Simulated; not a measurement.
# Fe7Co: what the fields show

```yaml
crystal:
  lattice:
    - [5.70113, 0.00000, 0.00000]
    - [0.00000, 5.70113, 0.00000]
    - [0.00000, 0.00000, 5.70113]
  atoms:
    - { symbol: Fe, position: [0.50000, 0.00000, 0.00000] }
    - { symbol: Fe, position: [0.00000, 0.50000, 0.50000] }
    - { symbol: Fe, position: [0.00000, 0.00000, 0.50000] }
    - { symbol: Fe, position: [0.50000, 0.50000, 0.00000] }
    - { symbol: Fe, position: [0.00000, 0.50000, 0.00000] }
    - { symbol: Fe, position: [0.50000, 0.00000, 0.50000] }
    - { symbol: Fe, position: [0.25000, 0.25000, 0.75000] }
    - { symbol: Fe, position: [0.75000, 0.75000, 0.25000] }
    - { symbol: Fe, position: [0.25000, 0.75000, 0.25000] }
    - { symbol: Fe, position: [0.75000, 0.25000, 0.75000] }
    - { symbol: Fe, position: [0.75000, 0.25000, 0.25000] }
    - { symbol: Fe, position: [0.25000, 0.75000, 0.75000] }
    - { symbol: Fe, position: [0.25000, 0.25000, 0.25000] }
    - { symbol: Fe, position: [0.75000, 0.75000, 0.75000] }
    - { symbol: Co, position: [0.00000, 0.00000, 0.00000] }
    - { symbol: Co, position: [0.50000, 0.50000, 0.50000] }
```

Space group Im-3m; a cell that goes back to a database of computed crystals (as listed there, or changed since), not necessarily the ambient phase; spin-polarised.

The calculation used DFT r2SCAN, scalar-relativistic, plane waves, PAW.

In a PAW calculation such maps are meaningful between the atoms, not at the nuclei.

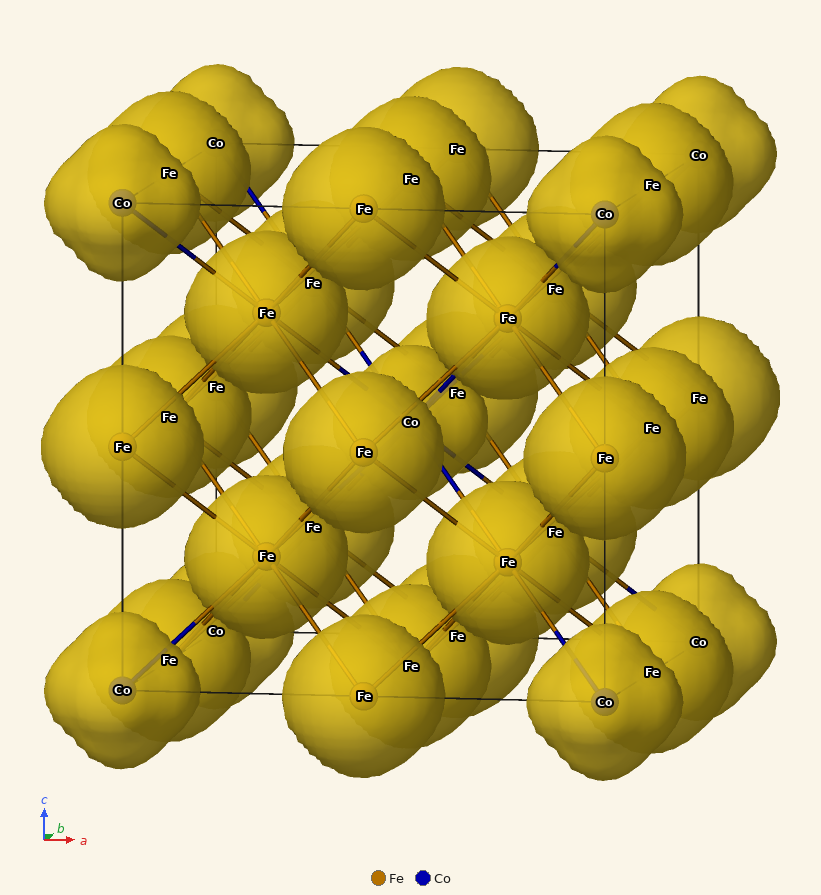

Figure 1. Isosurfaces of the spin density (up minus down) at +0.1 (yellow) and −0.1 e/Å³ (cyan), seen slightly off an axis. Sticks mark near contacts.

> Which atoms carry the moments, and with what signs?

The largest spin moments sit on Fe: +2.8 μB (×14); Co: +1.9 μB (×2) in one cell of 16 atoms: parallel moments (a ferromagnetic arrangement) in this solution. The cell of the calculation (8 atoms) carries 20.1 μB of net spin moment. Only one sign reaches the isovalue.

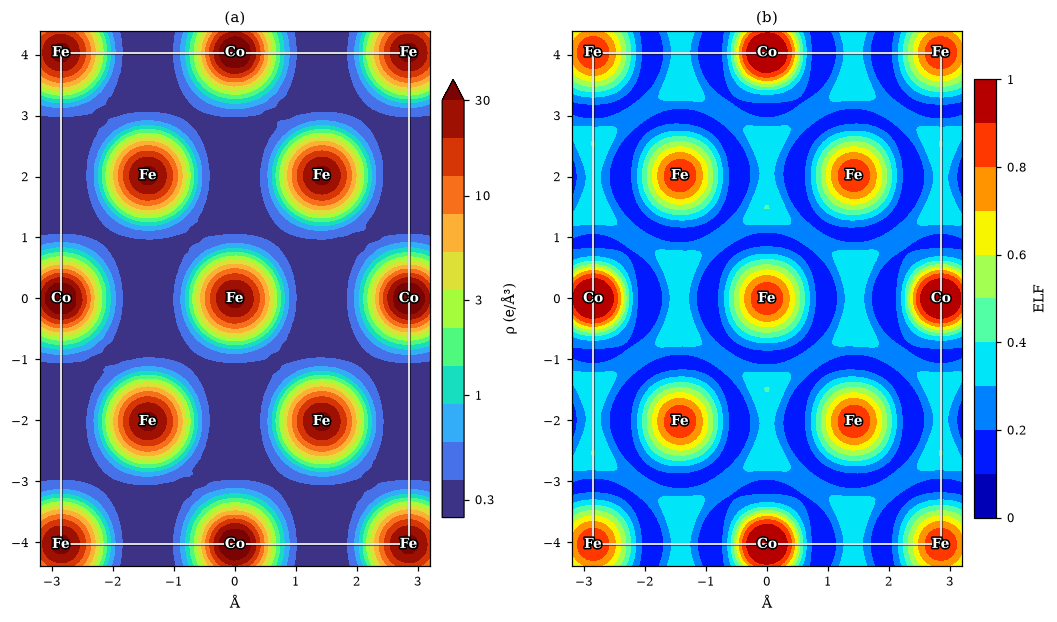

Figure 2. (a) valence electron density; (b) ELF on the (11̄0) plane of the conventional cell.

> Read the bonding off the picture.

- The plane passes through Fe and Co nuclei.
- Fe–Fe (2.47 Å): ρ at the midpoint is about 0.34 e/Å³; the ELF is about 0.25 at the midpoint; no localised pair shows between them.
- Fe–Co (2.47 Å): ρ is about 0.33 e/Å³ halfway; the ELF is about 0.25 at the midpoint; no localised pair shows between them.
- Between the atoms the lowest density in this plane is 0.24 e/Å³.
- The features right at Fe and Co lie inside the PAW spheres, where the map follows smoothed inner orbitals and isn't to be read closely.

> Metal or insulator at this level of theory?

It is gapless in this calculation (a metal or semimetal).

Cost: the r2SCAN single point behind this (8 atoms in its input) needed 41 s of wall time on 2 threads of Intel Xeon 6975P-C (Granite Rapids), with a peak memory of 1.1 GiB. The command was `dft run input.yaml --threads 2 --pin off --max-ram 5120MiB --backend cpu --events-out ev --progress --plain --runs-dir out`. The host was shared, and the program was a development build.
